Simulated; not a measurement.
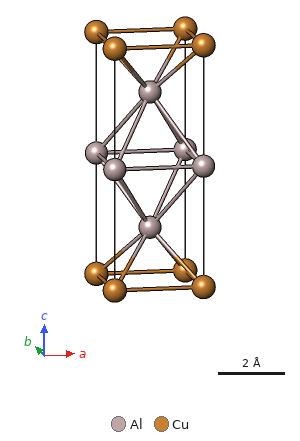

Normal modes of solid Al3Cu, at the zone centre. Style: ball-and-stick. Shown: the cell of the calculation, slightly off an axis.

These are results of an electronic-structure code, DFT LDA, scalar-relativistic, plane waves, PAW, not measurements. Set-up: plane-wave cutoff 420 eV; k-point mesh 16 × 16 × 6; occupations fermi dirac; smearing width 0.15 eV; no spin polarisation.

The frequencies depend somewhat on the k-mesh and the smearing.

Which optical modes does it have, at what frequencies, and is it stable there?

The calculation's cell holds 4 atoms, so there are 9 optical modes, in 6 levels. The optical modes span 2E_u + E_g + 2A₂u + A₁g. No level is unstable.

| level | symmetry | frequency (cm⁻¹) | activity |
| --- | --- | --- | --- |
| 1 | E_u | 94 | infrared-active |
| 2 | E_g | 170 | Raman-active |
| 3 | A₂u | 200 | infrared-active |
| 4 | E_u | 208 | infrared-active |
| 5 | A₁g | 258 | Raman-active |
| 6 | A₂u | 296 | infrared-active |

In this calculation the crystal has no gap, so free carriers would screen its infrared response.

The modes drawn as arrows (one member of each degenerate set):

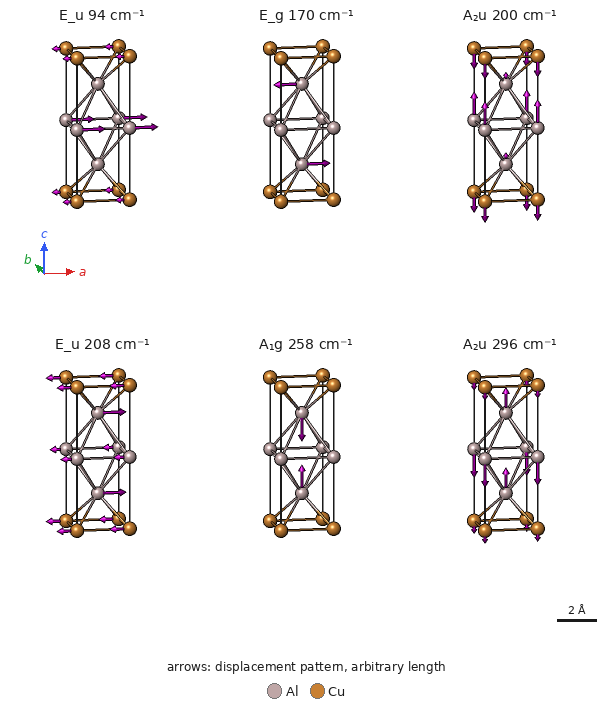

The LDA phonon run behind this needed 9.1 min on 2 threads of Intel Xeon 6975P-C (Granite Rapids), with a peak memory of 2.9 GiB. The command was `dft run input.yaml --threads 2 --pin off --max-ram 6144MiB --backend cpu --events-out ev --progress --plain --runs-dir out`. The host was shared, so the time is rough. The program was a development build.
